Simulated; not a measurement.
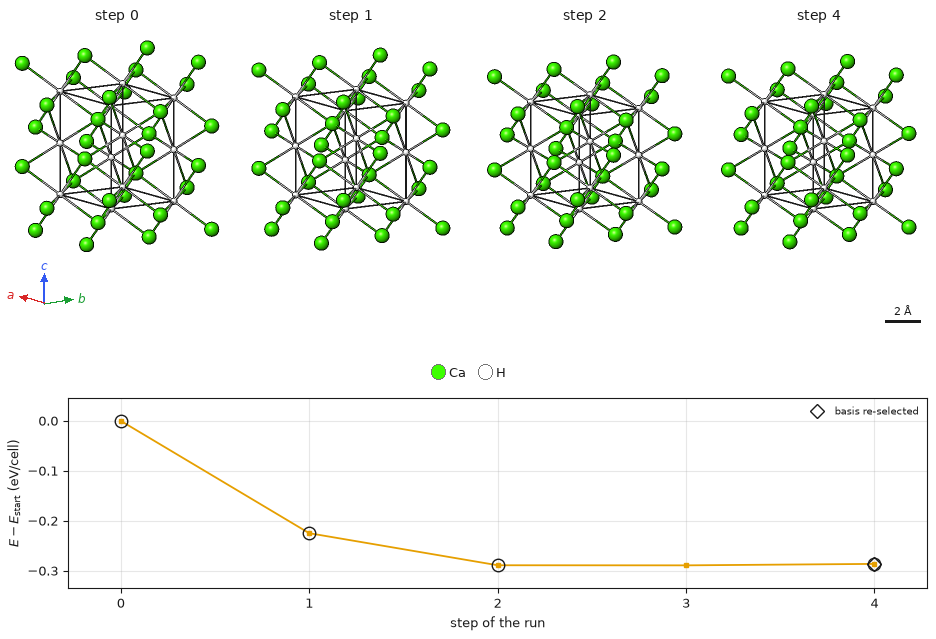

Frames of a relaxation of solid CaH (set up in P6_3/mmc) (coarse preliminary run), marked on the history of the run. A ball-and-stick model of the cell of the calculation, seen from a free direction.

Case: 2 H put on empty site 1 of 1 host cells, relaxed.

These are results of DFT PBE, scalar-relativistic, plane waves, PAW, not measurements.

The input:
```yaml
crystal:
  lattice:
    - [3.9005306792, 0.0, 0.0]
    - [-1.9502653396, 3.3779586564, 0.0]
    - [0.0, 0.0, 6.4205829232]
  atoms:
    - { symbol: Ca, position: [0.3333333333, 0.6666666667, 0.25] }
    - { symbol: Ca, position: [0.6666666667, 0.3333333333, 0.75] }
    - { symbol: H, position: [0.0, 0.0, 0.0] }
    - { symbol: H, position: [0.0, 0.0, 0.5] }
basis:
  ecutwfc: 420
kpoints:
  mp_grid: { grid: [6, 6, 4] }
hamiltonian:
  xc: pbe
scf:
  occupations: { method: gaussian, width: 0.1 }
output:
  forces: true
  stress: true
  eigenvalues: true
relax:
  adjacent_minimum: "off"
  f_tol: 0.0325
  max_steps: 70
  cell: { stress_tol: 0.24 }
```

Command:
```bash
dft run input.yaml --threads 2 --pin off --max-ram 5120MiB --backend cpu --events-out ev --progress --plain --runs-dir out
```

Q: What happens along the run?

A: Over 3 accepted moves (4 points after the start) the energy falls by 0.286 eV per cell of the calculation. All forces vanish by symmetry, so only the cell relaxes. The pressure goes from −4.81 to −0.05 GPa. At 1 point the geometry stayed and the basis and grid were re-selected for the new cell (energy shift of 2.9 meV per cell of the calculation at most each time). The atoms keep their places relative to the cell (all moves are under 0.005 Å). The volume changes by −17.8 %, with a = b 3.901 → 3.713 Å (−4.8 %), c 6.421 → 5.822 Å (−9.3 %). Some distances before and after: Ca1–H3 2.765 → 2.591 Å. The space group stays P6_3/mmc (No. 194). The run took 3.3 s on 2 threads of Arm Neoverse V2 (shared host), peak memory 0.32 GiB. Energy changes below include the shifts from bases selected anew. From step 0 to 1: volume −10.4 %, energy −0.225 eV per cell of the calculation. From step 1 to 2: volume −8.9 %, energy −64.1 meV per cell of the calculation. From step 2 to 4: volume +0.7 %, energy +2.7 meV per cell of the calculation.

```
step  E − E(0), meV/atom  pressure, GPa  volume, Å³/atom                      note
   0                0.00          -4.81           21.149                          
   1              -56.19          -2.58           18.960                          
   2              -72.22           0.21           17.266                          
   3              -72.27          -0.02           17.380                          
   4              -71.54          -0.05           17.380  same geometry, new basis
```
